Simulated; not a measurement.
System: Al₂Ru, space group Fddd (No. 70).

The given structure:
```yaml
crystal:
  lattice:
    - [0.00000, 3.98951, 4.39145]
    - [2.35336, 0.00000, 4.39145]
    - [2.35336, 3.98951, 0.00000]
  atoms:
    - { symbol: Al, position: [0.07905, 0.42095, 0.07905] }
    - { symbol: Al, position: [0.42095, 0.07905, 0.42095] }
    - { symbol: Al, position: [0.17095, 0.82905, 0.17095] }
    - { symbol: Al, position: [0.82905, 0.17095, 0.82905] }
    - { symbol: Ru, position: [0.75000, 0.75000, 0.75000] }
    - { symbol: Ru, position: [0.50000, 0.50000, 0.50000] }
```

Method: one atom of a crystal moved along a line, all else fixed, by plane-wave density functional theory with PAW datasets, free energies less that of the undisturbed cell; scalar-relativistic. Level: r2SCAN, no spin polarisation.

wave cutoff 500 eV; k mesh 10×10×10; occupations Gaussian; smearing width 0.03 eV; k shift (0, 0, 0) (mesh steps); start relaxed; moved atom 5; direction (0, 0, 1) (Cartesian unit vector).

Describe the result: the energy change against displacement. The displacement takes the values −0.100, −0.050, 0.000, 0.075 Å.

The energy rises on both sides of the starting structure, which is therefore a minimum along this path. The energy change is 0.0837 eV/cell at displacement −0.100 Å and 0.0470 eV/cell at 0.075 Å; the lowest computed point is at displacement 0.000 Å (0.0000 eV/cell), and no other minimum shows among the points.

```csv
displacement (Å),energy change (eV/cell)
-0.100,0.0837
-0.050,0.0209
0.000,0.0000
0.075,0.0470
```

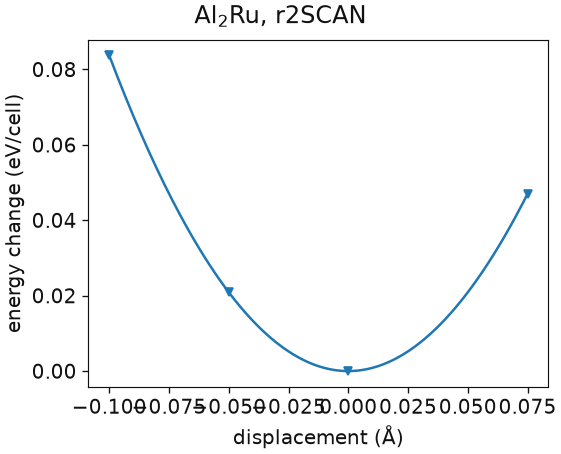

Cost: 4 of the runs behind this (r2SCAN single point; inputs of 6 atoms) took 2.3 to 6.5 min of wall time each, on one thread of Arm Neoverse N1. Launch command: `dft run input.yaml --threads 1 --pin off --max-ram 2560MiB --backend cpu --events-out ev --progress --plain --runs-dir out`. The hosts were shared, so the times are rough. The program was a development build.
